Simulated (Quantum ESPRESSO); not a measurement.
Single-point calculation of Ga$_{2}$O$_{3}$ (part 2 of 2)

Continued. System: Ga$_{2}$O$_{3}$ (C2/m, 10 atoms in the cell). Method: Kohn-Sham DFT of a periodic cell, LDA, GBRV 1.5 LDA, no spin polarisation (Quantum ESPRESSO 7.5); cutoff 761.92 eV, 5×5×3 k-mesh, fermi-dirac of 0.05 eV. The structure derives from an entry of the Crystallography Open Database. The volume is scaled by 1.02.

Geometry of the input (Å; fractional positions):
```
6.1474  -1.5286  0.0000
6.1474  1.5286  0.0000
-1.3952  0.0000  5.6673
Ga 0.3413  0.3413  0.6860
Ga 0.6587  0.6587  0.3140
Ga 0.9095  0.9095  0.2054
Ga 0.0905  0.0905  0.7946
O  0.5041  0.5041  0.7434
O  0.4959  0.4959  0.2566
O  0.8267  0.8267  0.4368
O  0.1733  0.1733  0.5632
O  0.8355  0.8355  0.8902
O  0.1645  0.1645  0.1098
```

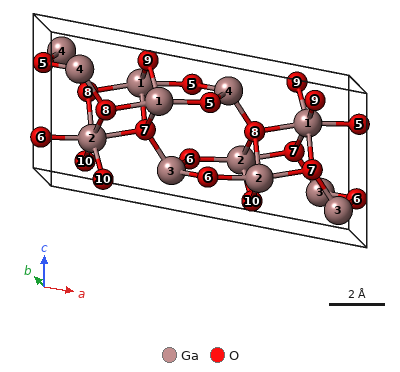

The input geometry (ball-and-stick view of the cell 2 times as large as that of the calculation, set on its symmetry axes, seen slightly off an axis; atoms are numbered from 1 in the order of the input).

**The program's output, continued**
```
   -83.1958 -83.1958 -83.1862 -83.1862 -83.1417 -83.1417 -83.0530 -83.0529
   -83.0336 -83.0336 -83.0308 -83.0307  -9.0468  -8.6702  -8.5665  -8.4560
    -8.2152  -8.2099  -4.2678  -4.2514  -4.2214  -4.2030  -4.1709  -4.1299
    -4.1288  -4.0787  -4.0584  -4.0444  -3.9970  -3.9081  -3.8863  -3.8811
    -3.8679  -3.8104  -3.4962  -3.3916  -3.1444  -3.0700   1.7827   2.0569
     2.2319   3.3975   3.5268   4.6122   4.9952   5.0802   5.5765   5.7062
     6.3426   6.5536   7.2322   7.3199   7.7076   7.8508   7.9971   8.4764
    14.1156  14.6793  14.9791  15.7987  16.8935  17.0264  18.0567  18.3485
    19.3287  19.6408  19.9879  20.7278  21.0816  21.4564  21.7106  21.8529

          k = 0.2061 0.8288 0.4233 (  5107 PWs)   bands (ev):

   -83.1958 -83.1958 -83.1862 -83.1862 -83.1417 -83.1417 -83.0530 -83.0529
   -83.0336 -83.0336 -83.0308 -83.0307  -8.9349  -8.7240  -8.5776  -8.4510
    -8.2678  -8.2177  -4.2564  -4.2400  -4.2049  -4.1891  -4.1651  -4.1451
    -4.1208  -4.0780  -4.0577  -4.0291  -3.9716  -3.9128  -3.8954  -3.8774
    -3.8505  -3.8201  -3.5338  -3.3985  -3.2544  -3.1802   2.1559   2.3430
     2.7421   3.0630   3.9017   4.0908   4.5285   5.2335   5.2539   6.0647
     6.2213   6.4885   7.1248   7.3077   7.6680   7.7264   7.9286   8.1258
    14.4279  15.1063  15.7631  16.2255  16.8309  17.2052  17.8218  18.4609
    19.2393  19.5254  20.2957  20.5485  20.7701  20.9457  21.3355  21.5883

          k = 0.2061 0.8288-0.3218 (  5095 PWs)   bands (ev):

   -83.1958 -83.1958 -83.1862 -83.1862 -83.1417 -83.1417 -83.0530 -83.0529
   -83.0336 -83.0336 -83.0308 -83.0307  -8.9775  -8.6503  -8.5883  -8.4524
    -8.2788  -8.2241  -4.2625  -4.2325  -4.2062  -4.1909  -4.1698  -4.1439
    -4.0902  -4.0731  -4.0622  -4.0287  -3.9713  -3.9190  -3.8870  -3.8744
    -3.8607  -3.7777  -3.6128  -3.4851  -3.2199  -3.1085   2.0207   2.2439
     2.6630   3.2607   3.9304   4.2695   4.6352   5.1401   5.6009   5.8249
     6.3652   6.5329   7.0592   7.1467   7.4069   7.5404   7.9783   8.1805
    14.8390  15.0015  15.8431  16.0918  16.9184  17.3494  17.6978  18.4019
    18.9846  19.8222  20.3259  20.5043  20.6665  21.0547  21.3872  21.5034

          k = 0.2061-0.0000 0.0507 (  5059 PWs)   bands (ev):

   -83.1959 -83.1958 -83.1847 -83.1847 -83.1418 -83.1418 -83.0532 -83.0529
   -83.0323 -83.0321 -83.0310 -83.0306  -9.9373  -9.0573  -8.8321  -8.5348
    -8.2073  -8.1917  -4.3864  -4.3476  -4.3394  -4.2854  -4.1791  -4.1740
    -4.1513  -4.1512  -4.1026  -4.0252  -3.9757  -3.9672  -3.9399  -3.9105
    -3.8964  -3.8502  -3.8434  -3.7638  -3.7089  -3.2172   1.5312   2.5297
     3.6522   4.7257   5.2154   5.6190   5.8649   6.3569   6.5374   6.6658
     6.9626   7.3136   7.4973   7.8747   7.9053   7.9076   8.0017   8.5100
    11.3455  13.8722  14.6580  15.0190  16.1410  16.7796  17.4607  17.9551
    19.4258  20.5620  20.5923  21.0135  21.4334  21.6917  21.9972  22.1296

          k = 0.2061-0.0000 0.4233 (  5083 PWs)   bands (ev):

   -83.1959 -83.1959 -83.1847 -83.1847 -83.1418 -83.1418 -83.0532 -83.0529
   -83.0323 -83.0321 -83.0310 -83.0306  -9.7180  -9.2374  -8.9392  -8.4886
    -8.3079  -8.1318  -4.3540  -4.3504  -4.3419  -4.2920  -4.2749  -4.2253
    -4.1474  -4.1176  -4.1143  -4.0071  -4.0027  -3.9936  -3.9621  -3.9310
    -3.8940  -3.8737  -3.8413  -3.7380  -3.6086  -3.1085   1.9125   2.9661
     3.3633   4.8837   5.1156   5.6991   5.7417   6.2347   6.4636   6.6498
     6.6993   7.0482   7.2511   7.4157   7.8337   7.9063   8.0128   8.4325
    12.6714  14.0021  14.4605  14.9344  16.1561  16.3859  17.7400  18.0484
    19.9790  20.2355  20.9534  21.3605  21.4723  22.1167  22.1494  22.3796

          k = 0.2061-0.0000-0.3218 (  5072 PWs)   bands (ev):

   -83.1959 -83.1959 -83.1847 -83.1847 -83.1418 -83.1418 -83.0532 -83.0529
   -83.0323 -83.0321 -83.0310 -83.0306  -9.8154  -9.0289  -8.8879  -8.6270
    -8.3358  -8.1305  -4.3653  -4.3482  -4.3466  -4.3014  -4.2824  -4.2164
    -4.1392  -4.1175  -4.1127  -4.0401  -4.0081  -4.0012  -3.9564  -3.9097
    -3.8965  -3.8629  -3.8420  -3.7656  -3.4062  -3.3016   2.3110   3.0296
     3.2916   4.1333   5.1374   5.8090   5.9739   5.9811   6.1994   6.4608
     6.7712   7.3636   7.4147   7.7324   7.8909   7.9585   7.9923   8.4600
    12.2248  13.9539  14.7578  15.3003  15.4849  16.4256  17.8846  18.1967
    19.8176  20.4219  20.8412  20.9567  21.3606  21.7120  22.2835  22.5108

          k = 0.3091 0.4144 0.0761 (  5077 PWs)   bands (ev):

   -83.1958 -83.1958 -83.1853 -83.1853 -83.1418 -83.1417 -83.0531 -83.0529
   -83.0328 -83.0327 -83.0310 -83.0306  -9.5775  -9.0416  -8.7108  -8.4351
    -8.2181  -8.2005  -4.3557  -4.3299  -4.2503  -4.2341  -4.2126  -4.2062
    -4.1177  -4.1040  -4.0930  -4.0552  -4.0261  -3.9889  -3.9406  -3.9326
    -3.8766  -3.8525  -3.6497  -3.5824  -3.4803  -3.1251   1.7509   2.4995
     3.2826   4.2789   4.7978   5.0622   5.1270   5.6321   5.8681   6.3420
     6.7417   6.7762   7.4187   7.5885   7.6386   7.8311   8.1840   8.4988
    12.8676  14.2039  15.1070  15.6682  16.6908  17.1618  17.8313  18.4658
    18.7324  19.3181  19.7505  20.8392  21.2730  21.5660  21.9104  22.2761

          k = 0.3091 0.4144 0.4487 (  5094 PWs)   bands (ev):

   -83.1958 -83.1958 -83.1853 -83.1853 -83.1418 -83.1418 -83.0531 -83.0529
   -83.0328 -83.0327 -83.0310 -83.0306  -9.3887  -9.1028  -8.8305  -8.4094
    -8.3449  -8.1515  -4.3349  -4.3193  -4.2739  -4.2420  -4.2032  -4.1918
    -4.1221  -4.1057  -4.1050  -4.0682  -4.0343  -3.9908  -3.9472  -3.9039
    -3.8829  -3.8556  -3.8405  -3.5860  -3.3627  -3.0848   2.1669   3.0795
     3.3883   4.2325   4.6477   4.7658   5.1049   5.5039   5.6770   5.9236
     6.5416   6.9525   7.2229   7.3507   7.6729   7.8407   8.0530   8.4738
    13.8785  14.4100  14.8139  15.8328  16.8940  17.3059  18.2529  18.2953
    18.8815  19.7390  20.0157  20.9387  21.3131  21.3374  21.5325  21.7909

          k = 0.3091 0.4144-0.2965 (  5076 PWs)   bands (ev):

   -83.1958 -83.1958 -83.1853 -83.1853 -83.1418 -83.1418 -83.0531 -83.0529
   -83.0328 -83.0327 -83.0310 -83.0306  -9.5020  -8.8740  -8.8327  -8.4910
    -8.3757  -8.1516  -4.3439  -4.3189  -4.2672  -4.2469  -4.2024  -4.1829
    -4.1135  -4.1081  -4.0914  -4.0643  -4.0552  -3.9896  -3.9242  -3.9179
    -3.8932  -3.8501  -3.8121  -3.6889  -3.2251  -3.1824   2.4938   3.0028
     3.0513   4.2257   4.4238   4.8269   5.4138   5.4805   6.0657   6.1144
     6.3356   6.7170   6.9712   7.5678   7.6314   7.8092   7.9798   8.4340
    13.4680  14.7158  15.4535  15.7069  16.4929  16.9733  18.6175  18.8207
    19.4210  19.6036  19.8837  20.1707  20.8377  21.2066  21.4329  22.0923

          k =-0.1030-1.2432-0.0254 (  5117 PWs)   bands (ev):

   -83.1958 -83.1957 -83.1862 -83.1862 -83.1417 -83.1417 -83.0530 -83.0529
   -83.0336 -83.0336 -83.0308 -83.0307  -8.9395  -8.7943  -8.5307  -8.4886
    -8.2100  -8.2092  -4.2559  -4.2486  -4.2222  -4.2105  -4.1732  -4.1713
    -4.1236  -4.0709  -4.0667  -4.0433  -4.0039  -3.9157  -3.8914  -3.8829
    -3.8616  -3.8485  -3.4204  -3.3712  -3.1656  -3.0640   1.9562   2.2115
     2.3706   2.8682   3.7127   4.6385   4.8074   5.0877   5.1893   5.7377
     6.3298   6.6372   7.1696   7.6003   7.7656   7.8702   8.1509   8.4783
    14.1200  14.5110  14.8009  15.5405  16.9586  17.2827  18.2257  18.4939
    19.3111  19.4908  19.9781  20.6907  20.9899  21.2647  21.5769  22.1490

          k =-0.1030-1.2432 0.3472 (  5100 PWs)   bands (ev):

   -83.1958 -83.1958 -83.1862 -83.1862 -83.1417 -83.1417 -83.0530 -83.0529
   -83.0336 -83.0336 -83.0308 -83.0307  -8.8310  -8.7968  -8.5776  -8.4843
    -8.2706  -8.2183  -4.2509  -4.2396  -4.2109  -4.1856  -4.1673  -4.1375
    -4.1269  -4.0757  -4.0727  -4.0213  -3.9847  -3.9215  -3.8956  -3.8729
    -3.8460  -3.8366  -3.5817  -3.4418  -3.2039  -3.1070   2.3678   2.5083
     2.6312   2.7975   3.8912   4.2843   4.4724   5.0382   5.3702   5.8481
     6.4448   6.5366   6.9803   7.3976   7.5910   7.6983   7.9493   8.0805
    14.6355  15.3354  15.4214  15.8484  16.8050  17.5532  18.1012  18.1950
    19.3837  19.8035  20.2984  20.5149  20.6956  20.9393  21.1730  21.6878

          k =-0.1030-1.2432-0.3980 (  5098 PWs)   bands (ev):

   -83.1958 -83.1958 -83.1862 -83.1862 -83.1417 -83.1417 -83.0530 -83.0529
   -83.0336 -83.0336 -83.0308 -83.0307  -8.9040  -8.7020  -8.5855  -8.4873
    -8.2769  -8.2219  -4.2555  -4.2380  -4.2059  -4.1955  -4.1647  -4.1389
    -4.0920  -4.0862  -4.0728  -4.0255  -3.9818  -3.9189  -3.8932  -3.8712
    -3.8580  -3.8138  -3.6064  -3.5049  -3.1742  -3.0799   2.1457   2.5249
     2.6215   2.9609   3.9029   4.1974   4.7430   5.1130   5.3373   5.8804
     6.4402   6.5869   6.9945   7.2391   7.3393   7.6438   7.9865   8.1251
    14.8627  15.1527  15.6428  15.8704  16.9183  17.2803  17.9156  18.3912
    19.4288  19.8774  20.1955  20.4904  20.5823  20.9669  21.5444  21.6984

          k = 0.0000-0.8288 0.0000 (  5087 PWs)   bands (ev):

   -83.1958 -83.1958 -83.1862 -83.1862 -83.1417 -83.1417 -83.0530 -83.0529
   -83.0336 -83.0336 -83.0308 -83.0307  -9.0870  -8.6105  -8.5883  -8.4447
    -8.2190  -8.2104  -4.2696  -4.2519  -4.2187  -4.1992  -4.1708  -4.1281
    -4.1132  -4.0929  -4.0561  -4.0356  -3.9938  -3.9116  -3.8844  -3.8761
    -3.8714  -3.7669  -3.5383  -3.4210  -3.1278  -3.0777   1.7432   1.8942
     2.2161   3.4505   3.6752   4.7304   4.9009   5.3259   5.3909   5.9524
     6.0322   6.8942   7.0909   7.4100   7.4176   7.8484   7.9165   8.4742
    14.2336  14.7649  15.1567  15.5375  16.7665  17.3035  18.0856  18.1973
    19.2626  19.6185  20.0039  20.8063  21.2959  21.3564  21.5348  22.1428

          k = 0.0000-0.8288 0.3726 (  5102 PWs)   bands (ev):

   -83.1958 -83.1958 -83.1862 -83.1862 -83.1417 -83.1417 -83.0530 -83.0529
   -83.0336 -83.0336 -83.0308 -83.0307  -8.9903  -8.6875  -8.5589  -8.4375
    -8.2730  -8.2213  -4.2604  -4.2321  -4.2047  -4.1895  -4.1758  -4.1417
    -4.1016  -4.0789  -4.0624  -4.0232  -3.9684  -3.9081  -3.8910  -3.8795
    -3.8566  -3.7857  -3.5151  -3.4672  -3.2601  -3.1762   2.0488   2.1466
     2.7430   3.2844   3.9413   4.1840   4.4585   5.3686   5.5139   5.8097
     6.2934   6.4491   7.0742   7.2831   7.5318   7.6767   7.9362   8.1713
    14.5585  14.9874  16.0258  16.1956  16.7669  17.4729  17.6434  18.4256
    18.8598  19.6030  20.2502  20.5528  20.7844  21.1089  21.2615  21.6086

          k = 0.4122-0.0000 0.1015 (  5075 PWs)   bands (ev):

   -83.1959 -83.1958 -83.1847 -83.1847 -83.1418 -83.1418 -83.0532 -83.0529
   -83.0323 -83.0321 -83.0310 -83.0306  -9.7347  -9.3880  -8.8193  -8.4394
    -8.2105  -8.1945  -4.3916  -4.3517  -4.3396  -4.2960  -4.1802  -4.1786
    -4.1616  -4.1479  -4.1131  -4.0696  -3.9913  -3.9765  -3.9669  -3.9569
    -3.8916  -3.8493  -3.8409  -3.7638  -3.6736  -2.9619   1.5353   2.3747
     3.7610   4.5699   5.4424   5.7008   5.9602   6.2210   6.5885   6.7914
     6.8697   7.2391   7.2740   7.5647   7.8818   7.8965   8.1121   8.4338
    12.4649  13.4449  14.2130  14.8587  16.2588  16.6020  17.4507  17.8657
    19.2999  20.3690  20.6559  21.3034  21.6892  21.6921  22.3463  22.5432

          k = 0.4122-0.0000 0.4741 (  5099 PWs)   bands (ev):

   -83.1959 -83.1959 -83.1847 -83.1847 -83.1418 -83.1418 -83.0532 -83.0529
   -83.0323 -83.0321 -83.0310 -83.0306  -9.5773  -9.3345  -8.9712  -8.5153
    -8.3467  -8.1079  -4.3658  -4.3537  -4.3456  -4.3161  -4.2777  -4.2399
    -4.1523  -4.1450  -4.1123  -4.0690  -4.0059  -4.0028  -3.9756  -3.9374
    -3.8925  -3.8685  -3.8400  -3.7785  -3.4351  -2.9878   2.1129   2.8533
     3.7168   4.4020   4.9902   5.6081   5.6639   5.8990   6.4007   6.4422
     6.8226   7.1606   7.5002   7.8445   7.8664   7.8912   7.9664   8.4866
    13.3722  13.7884  14.1112  14.6889  15.5873  16.4613  17.7022  18.1747
    19.7850  20.4639  21.1561  21.1975  21.5555  21.9968  22.1735  22.3208

          k = 0.4122-0.0000-0.2711 (  5066 PWs)   bands (ev):

   -83.1959 -83.1959 -83.1847 -83.1847 -83.1418 -83.1418 -83.0532 -83.0529
   -83.0323 -83.0321 -83.0310 -83.0306  -9.6925  -9.1433  -8.9490  -8.6072
    -8.3533  -8.1090  -4.3772  -4.3525  -4.3484  -4.3117  -4.2855  -4.2371
    -4.1470  -4.1401  -4.1142  -4.0898  -4.0069  -4.0014  -3.9503  -3.9439
    -3.8940  -3.8654  -3.8404  -3.7958  -3.3366  -3.0900   2.4765   2.8181
     3.4636   4.2615   5.0828   5.2701   5.7443   5.9017   6.3174   6.6273
     6.6444   7.3792   7.5510   7.8568   7.8731   7.9441   8.0473   8.5482
    12.7878  13.8817  14.6899  14.7628  15.2206  16.3613  17.8005  18.2486
    19.7260  20.6229  20.9404  21.0849  21.4876  21.8396  22.1382  22.4892

          k = 0.0000-1.6576-0.0000 (  5071 PWs)   bands (ev):

   -83.1958 -83.1958 -83.1853 -83.1853 -83.1418 -83.1417 -83.0531 -83.0529
   -83.0328 -83.0327 -83.0310 -83.0306  -9.3910  -9.2792  -8.7004  -8.4113
    -8.2104  -8.2045  -4.3626  -4.3329  -4.2405  -4.2307  -4.2270  -4.2032
    -4.1382  -4.1203  -4.0998  -4.0492  -4.0179  -4.0167  -3.9579  -3.9311
    -3.8741  -3.8585  -3.6284  -3.6073  -3.4491  -3.0277   1.7916   2.4223
     3.6661   4.2699   4.4992   4.8848   5.0517   5.5642   5.9392   6.1328
     6.7825   6.8070   7.6342   7.6541   7.7289   7.9267   8.0668   8.4704
    13.4930  13.6269  15.0864  15.3876  16.6527  17.1284  17.9216  18.5386
    18.6855  19.0735  20.0024  20.9876  21.4379  21.5695  21.6088  22.9669

          k = 0.0000-1.6576 0.3726 (  5083 PWs)   bands (ev):

   -83.1958 -83.1958 -83.1853 -83.1853 -83.1418 -83.1418 -83.0531 -83.0529
   -83.0328 -83.0327 -83.0310 -83.0306  -9.3627  -9.0871  -8.8172  -8.4527
    -8.3794  -8.1415  -4.3478  -4.3224  -4.2726  -4.2385  -4.2070  -4.1832
    -4.1305  -4.1145  -4.1064  -4.0704  -4.0350  -4.0219  -3.9405  -3.9181
    -3.8929  -3.8567  -3.8311  -3.6625  -3.2269  -3.0565   2.4662   2.9136
     3.4853   3.9772   4.5587   4.6636   5.2892   5.5234   5.7394   5.9545
     6.5059   6.8109   7.0907   7.4275   7.6443   7.9339   8.0276   8.5169
    13.9838  14.5033  14.9193  15.6393  16.4695  16.9812  18.5571  18.7680
    19.1259  19.6875  20.0547  20.8936  21.0181  21.2815  21.4744  21.8704

     the Fermi energy is     9.7576 ev

!    total energy              =   -1854.16811024 Ry
     estimated scf accuracy    <          1.3E-10 Ry
     smearing contrib. (-TS)   =      -0.00000000 Ry
     internal energy E=F+TS    =   -1854.16811024 Ry

     The total energy is F=E-TS. E is the sum of the following terms:
     one-electron contribution =   -1425.20476310 Ry
     hartree contribution      =     771.63108971 Ry
     xc contribution           =    -234.84971599 Ry
     ewald contribution        =    -965.74472085 Ry

     convergence has been achieved in  12 iterations

     Forces acting on atoms (cartesian axes, Ry/au):

     atom    1 type  1   force =     0.00025634   -0.00000000    0.00006434
     atom    2 type  1   force =    -0.00025634    0.00000000   -0.00006434
     atom    3 type  1   force =     0.00056332   -0.00000000   -0.00255749
     atom    4 type  1   force =    -0.00056332    0.00000000    0.00255749
     atom    5 type  2   force =     0.00044914   -0.00000000    0.00131769
     atom    6 type  2   force =    -0.00044914    0.00000000   -0.00131769
     atom    7 type  2   force =    -0.00239176   -0.00000000    0.00063014
     atom    8 type  2   force =     0.00239176    0.00000000   -0.00063014
     atom    9 type  2   force =     0.00506452    0.00000000    0.00146176
     atom   10 type  2   force =    -0.00506452   -0.00000000   -0.00146176

     Total force =     0.009249     Total SCF correction =     0.000035

     Computing stress (Cartesian axis) and pressure

          total   stress  (Ry/bohr**3)                   (kbar)     P=      -66.60
  -0.00042323  -0.00000000  -0.00000342          -62.26       -0.00       -0.50
  -0.00000000  -0.00045770  -0.00000000           -0.00      -67.33       -0.00
  -0.00000342   0.00000000  -0.00047737           -0.50        0.00      -70.22

=------------------------------------------------------------------------------=
   JOB DONE.
=------------------------------------------------------------------------------=
```

**Key numbers**

```json
{"quantity": "outcome", "value": "converged"}
{"quantity": "space group (tolerance 0.01 Å)", "value": "C2/m (12)"}
{"quantity": "electrons treated", "value": "112"}
{"quantity": "free energy", "value": "−25227.2423 eV"}
{"quantity": "Fermi energy", "value": "9.758 eV"}
{"quantity": "gap on the k-point mesh", "value": "2.19 eV"}
{"quantity": "pressure", "value": "−6.66 GPa"}
{"quantity": "largest force (length of the vector)", "value": "0.136 eV/Å"}
{"quantity": "hardware", "value": "2 threads of Arm Neoverse V1, 24 GiB of memory available, shared host"}
{"quantity": "wall time", "value": "3.2 min (CPU time 6.4 min)"}
{"quantity": "peak memory", "value": "0.7 GiB"}
```

**Notes**

The cell is under a tension of 6.7 GPa at this level, so it is not at its equilibrium volume.
